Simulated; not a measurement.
System: ZnInGaO₄, space group R3m (No. 160).

The given structure:
```xyz
7
Lattice="1.6803 0.9701 8.7134 -1.6803 0.9701 8.7134 0.0000 -1.9403 8.7134" Properties=species:S:1:pos:R:3 pbc="T T T"
Zn    0.0000    0.0000    5.7086
In    0.0000    0.0000    0.0724
Ga    0.0000    0.0000   20.5732
O     0.0000    0.0000    7.7151
O     0.0000    0.0000   18.5951
O     0.0000    0.0000    3.1817
O     0.0000    0.0000   22.5747
```

How it was computed, with an electronic-structure code: one atom of a crystal moved along a line, all else fixed, by plane-wave density functional theory with PAW datasets, free energies less that of the undisturbed cell, pressure positive in compression; scalar-relativistic. Level: PBEsol, no spin polarisation.

- wave cutoff: 420 eV
- k mesh: 12×12×12
- occupations: Gaussian
- smearing width: 0.05 eV
- k shift: (0, 0, 0) (mesh steps)
- start: as given
- moved atom: 2
- direction: (0, 0, 1) (Cartesian unit vector)

Describe the result: the energy change, force along the direction (sum over moved atoms) and pressure against displacement. The displacement takes the values −0.30, −0.20, −0.10, 0.00, 0.05, 0.10, 0.15, 0.20, 0.25, 0.30 Å.

The energy rises on both sides of the starting structure, which is therefore a minimum along this path. The energy change is 0.6923 eV/cell at displacement −0.30 Å and 0.6683 eV/cell at 0.30 Å; the lowest computed point is at displacement 0.00 Å (0.0000 eV/cell), and no other minimum shows. The force along the direction (sum over moved atoms) falls from 4.39 eV/Å at displacement −0.30 Å to −4.39 eV/Å at 0.30 Å, and changes sign near 0.00 Å. The pressure goes from −5.083 GPa at displacement −0.30 Å to −4.364 GPa at 0.30 Å, not monotonically, with a low of −6.649 GPa at 0.00 Å.

| displacement (Å) | energy change (eV/cell) | force along the direction (sum over moved atoms) (eV/Å) | pressure (GPa) |
| --- | --- | --- | --- |
| −0.30 | 0.6923 | 4.39 | −5.083 |
| −0.20 | 0.3181 | 3.07 | −6.009 |
| −0.10 | 0.0835 | 1.60 | −6.538 |
| 0.00 | 0.0000 | 0.06 | −6.649 |
| 0.05 | 0.0165 | −0.72 | −6.542 |
| 0.10 | 0.0720 | −1.50 | −6.325 |
| 0.15 | 0.1659 | −2.26 | −5.999 |
| 0.20 | 0.2975 | −3.00 | −5.563 |
| 0.25 | 0.4655 | −3.71 | −5.018 |
| 0.30 | 0.6683 | −4.39 | −4.364 |

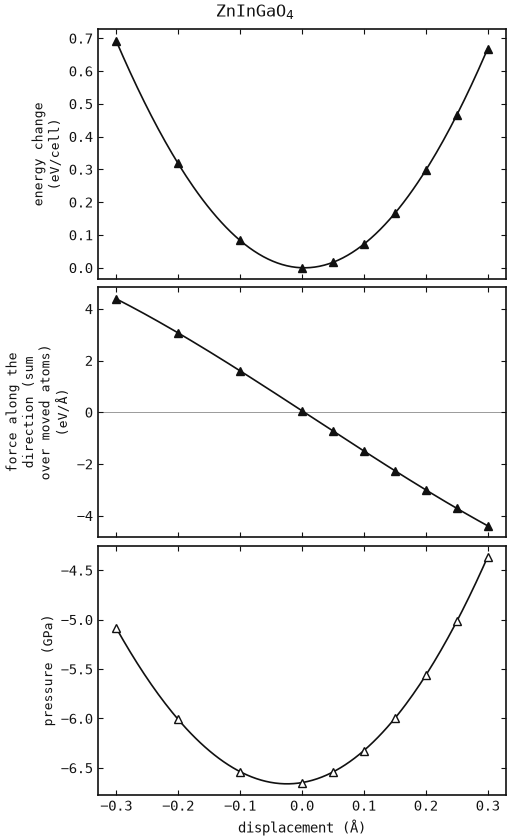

Keep in mind: reference crystal is not relaxed.

Run times: 10 of the runs behind this (PBEsol single point; inputs of 7 atoms) needed 28 to 49 s of wall time each (median 32 s), on 2 threads of Arm Neoverse V1 or Intel Xeon Platinum 8175M (Skylake/Cascade Lake). Launch command: `dft run input.yaml --threads 2 --pin off --max-ram 5120MiB --backend cpu --events-out ev --progress --plain --runs-dir out`. The hosts were shared, so the times are rough. The program was a development build.
